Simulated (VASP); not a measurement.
## Energy of N along an even scaling of the cell

System: N (P6₃/mmc, 2 atoms in the cell).
Method: Kohn-Sham DFT of a periodic cell, PBE, VASP PAW PBE potentials, recommended, no spin polarisation (VASP 6.6.1).

The 7 runs differ only in the geometry, by an even scaling of the cell at fixed fractional positions. The structure derives from a Materials Project entry.

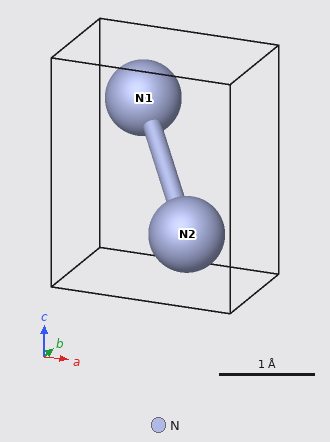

Figure 1. The structure of run 4 (ball-and-stick view of the cell of the calculation, seen slightly off an axis; atoms are numbered from 1 in the order of the input).

### INCAR of run 4
```
ALGO = Normal
EDIFF = 1E-7
ENCUT = 520
GGA = PE
ISIF = 2
ISMEAR = -1
LASPH = T
LCHARG = F
LREAL = F
LWAVE = F
NBANDS = 12
NELM = 80
PREC = Accurate
SIGMA = 0.05
```

### KPOINTS of run 4
```
k-points
0
Gamma
  12 12 11
```

### POSCAR of run 4
```
N
1.0
    2.5194737886      0.0000000000      0.0000000000
   -1.2597368943      2.1819283051      0.0000000000
    0.0000000000      0.0000000000      2.4460020000
N
2
Direct
    0.3333333333      0.6666666667      0.7500000000
    0.6666666667      0.3333333333      0.2500000000
```

Command:
```bash
cat potpaw_PBE.64/N/POTCAR > POTCAR
mpirun -np 1 vasp_std > vasp.out
```

Run 5 has the same physical settings and fractional positions; its lattice vectors (Å) are:
```
   2.536160    0.000000    0.000000
  -1.268080    2.196379    0.000000
   0.000000    0.000000    2.462201
```

### Results, with one run withheld

```csv
run,volume per atom (Å³),"free energy per atom, from the lowest run given (meV)",pressure (GPa)
1,6.320,55.73,25.53
2,6.454,36.41,19.97
3,6.589,21.55,14.88
4,6.723,10.79,10.20
5,6.858,?,?
6,6.992,0.29,1.91
7,7.127,0.00,−1.79
```

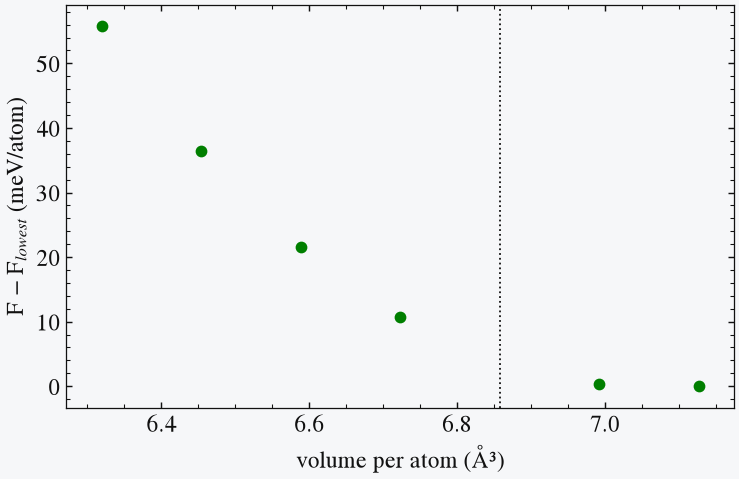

Figure 2. Free energy per atom of the runs given; the dotted line marks run 5.

Fit the runs given and predict run 5.

A cubic polynomial in V^(−2/3) (the Birch–Murnaghan form), fitted to the 6 runs given, misses them by at most 0.03 meV per atom. With x = V^(−2/3) − 0.28163 Å⁻², it reads F = 13.013 + 2579.7 x + 1.2387e+05 x² − 1.4986e+05 x³ (meV per atom). At run 5 it gives 3.79 meV per atom, and the run itself gives 3.80. The slope of the fit gives a pressure −dF/dV of 6.18 GPa there, and the run prints 5.89 GPa. The two needn't agree exactly: the fit is approximate, and the printed stress carries an error of its own. The fit has its minimum at 7.072 Å³ per atom, where V d²F/dV² gives 191 GPa. Cell shape and fractional positions are held, so this is the stiffness under even scaling; the relaxed bulk modulus wasn't computed.

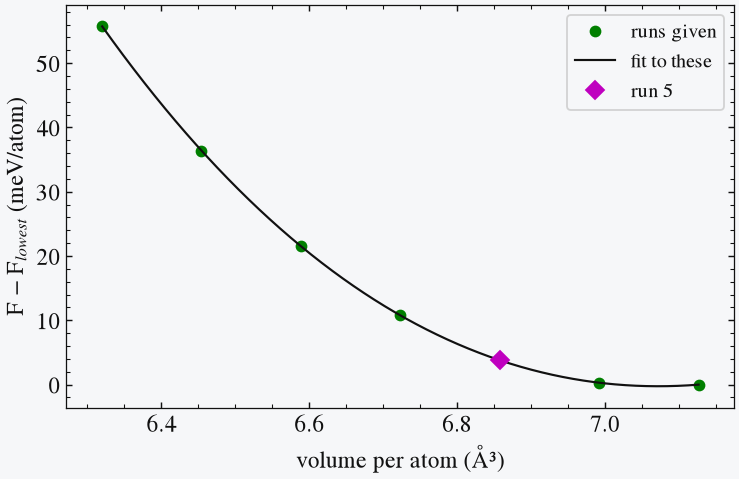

Figure 3. The fit and the withheld run.

### OSZICAR and lines of OUTCAR (run 5)
```
N       E                     dE             d eps       ncg     rms          rms(c)
DAV:   1     0.235476766639E+02    0.23548E+02   -0.60392E+03  2832   0.820E+02
DAV:   2    -0.859838820405E+01   -0.32146E+02   -0.30451E+02  3560   0.174E+02
DAV:   3    -0.940218446263E+01   -0.80380E+00   -0.79434E+00  3300   0.233E+01
DAV:   4    -0.940390822414E+01   -0.17238E-02   -0.17237E-02  3044   0.115E+00
DAV:   5    -0.940390989749E+01   -0.16733E-05   -0.16731E-05  3344   0.379E-02    0.212E+00
DAV:   6    -0.940984336383E+01   -0.59335E-02   -0.18840E-03  3028   0.391E-01    0.129E+00
DAV:   7    -0.941538733412E+01   -0.55440E-02   -0.48655E-03  3104   0.639E-01    0.581E-02
DAV:   8    -0.941545908562E+01   -0.71751E-04   -0.47334E-05  3156   0.669E-02    0.285E-02
DAV:   9    -0.941546714101E+01   -0.80554E-05   -0.66580E-06  3096   0.252E-02    0.379E-03
DAV:  10    -0.941546716642E+01   -0.25407E-07   -0.88870E-07  3276   0.853E-03
   1 F= -.94154672E+01 E0= -.94112809E+01  d E =-.837254E-02
[... from OUTCAR:]
  free energy    TOTEN  =        -9.41546717 eV
  energy without entropy =       -9.40709463  energy(sigma->0) =       -9.41128090
 E-fermi :   6.7321     XC(G=0): -12.9299     alpha+bet :-12.6698
  free  energy   TOTEN  =        -9.4154671664 eV
  energy  without entropy=       -9.4070946300  energy(sigma->0) =       -9.41128090
```

Wall times with 2 atoms in the input: PBE single point, 17 s; PBE equation of state (6 runs), 16 to 18 s each. They ran on one MPI rank of Intel Xeon Platinum 8488C (Sapphire Rapids). Each time covers all that its run computed. The hosts were shared with other jobs.
